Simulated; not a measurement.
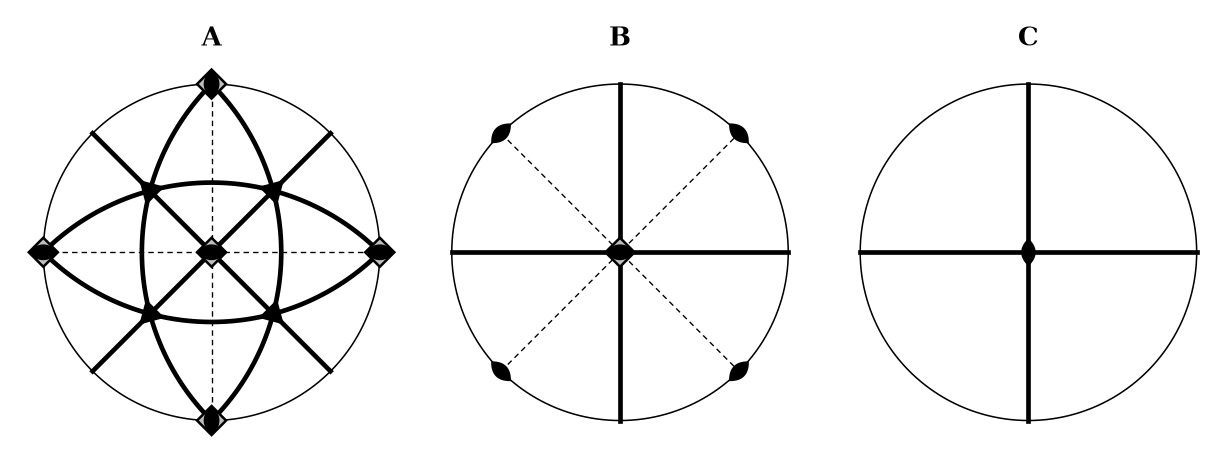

Stereographic projection: heavy lines are mirror planes (a heavy rim: a mirror in the plane of the page); lens, triangle, square and hexagon are 2-, 3-, 4- and 6-fold axes, a lens in an open square is −4, a triangle in an open hexagon −6; thin dashed diameters join the ends of axes that lie in the page; a small open circle marks inversion. Each shows the symmetry elements. The c axis points at the viewer. Computed from the symmetry of the structures below (computed or model cells, partly hypothetical).

> Match each stereogram to its crystal.
1. AlGa5N6, Pmm2, No. 25
2. InP, No. 216, F-43m
3. AlInAs2, No. 115, P-4m2

A is 2 (point group -43m); B is 3 (point group -42m); C is 1 (point group mm2).

Cost: 3 timed runs behind this took 6.1 to 45 s of wall time each, on 1 to 4 threads of Intel Xeon 6975P-C (Granite Rapids) or Intel Xeon Platinum 8488C (Sapphire Rapids). Shared hosts; development build.
